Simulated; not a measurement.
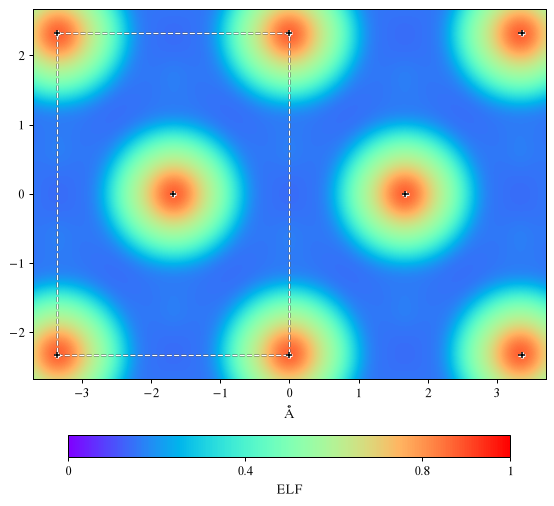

The ELF on a plane through atoms (crosses mark nuclei in the plane).

All numbers below come from an electronic-structure code, DFT r2SCAN, scalar-relativistic, plane waves, PAW.

Candidates:
A. HfO2, a = 3.67 Å, b = 3.67 Å, c = 4.98 Å, α = 90.00°, β = 90.00°, γ = 90.00°. Space group I4/mmm; computed pressure about −8 GPa in this cell.
B. Ag, a = 3.36 Å, b = 3.36 Å, c = 3.22 Å, α = 90.00°, β = 90.00°, γ = 90.00°. Space group I4/mmm; a cell that goes back to a database of computed crystals (as listed there, or changed since), not necessarily the ambient phase; computed pressure about −4 GPa in this cell; computed without spin polarisation.
C. Au, a = 2.89 Å, b = 2.89 Å, c = 4.86 Å, α = 90.00°, β = 90.00°, γ = 120.00°. Space group P-1; changed on purpose from its base cell (all atoms moved at random, sigma 0.05 A a component).

> Which candidate gave the map?

Candidate B: Ag on the (101̄) plane of the conventional cell, which holds Ag. Ag–Ag (2.87 Å): the ELF is about 0.15 at the midpoint (no shared electron pair shows on this line).

Run times: 3 timed runs behind this (r2SCAN single point) took 15 s to 2 min of wall time each, on one thread of Intel Xeon at 2.5 GHz (Skylake/Cascade Lake). Launch command: `dft run input.yaml --threads 1 --pin off --max-ram 2560MiB --backend cpu --events-out ev --progress --plain --runs-dir out`. The hosts were shared, and the program was a development build.
